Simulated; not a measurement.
Given this structure:

```
Te Au
1.0
     4.04401    0.00000    0.00000
    -2.02200    3.50221    0.00000
     0.00000    0.00000    4.88503
Te Au
2 1
Direct
  0.66667 0.33333 0.29453
  0.33333 0.66667 0.70547
  0.00000 0.00000 0.00000
```

> Describe what this structure looks like.

The formula is Te2Au. Its lattice is primitive hexagonal, its space group P-3m1 (No. 164). Its structure type: cadmium iodide (CdI₂, 1T) type. Cell content: 2 Te, 1 Au, that is 1 formula unit. Te is coordinated by three Te and three Au in a distorted octahedral arrangement (3.08 Å to Te, 2.74 Å to Au). About every Au there are six Te in a distorted octahedral arrangement at 2.74 Å. The bonds build a three-dimensional framework.

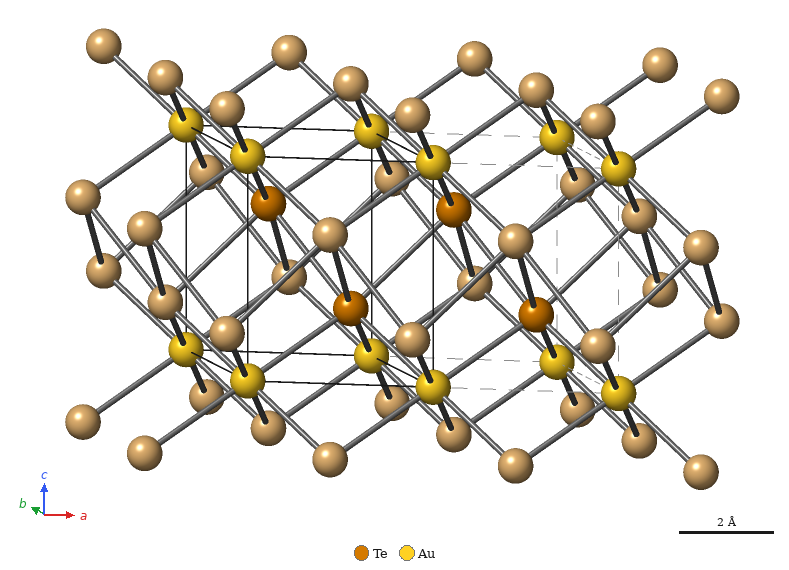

Shown here is a ball-and-stick view of the crystal, taken slightly off an axis. A 2×1×1 array of cells is drawn; the conventional unit cell has the solid edges. Atoms of adjacent cells appear where they bond to atoms in the box, in fainter colours. Colours: tellurium orange, gold yellow.

The structure comes from a structure as deposited in the Crystallography Open Database. It was relaxed at fixed volume with DFT PBEsol, scalar-relativistic, plane waves, PAW.

At this level of theory the cell isn't at rest (compressed, at 10 GPa), so its distances can differ from those at equilibrium, the more so the softer the solid.

Run time: the PBEsol fixed-volume relaxation behind this (3 atoms in its input) needed 2.5 min (wall time) on one thread of Arm Neoverse V1, with a peak memory of 0.74 GiB. Launch command: `dft run input.yaml --threads 1 --pin off --max-ram 2560MiB --backend cpu --events-out ev --progress --plain --runs-dir out`. The host was shared with other jobs. The program was a development build.
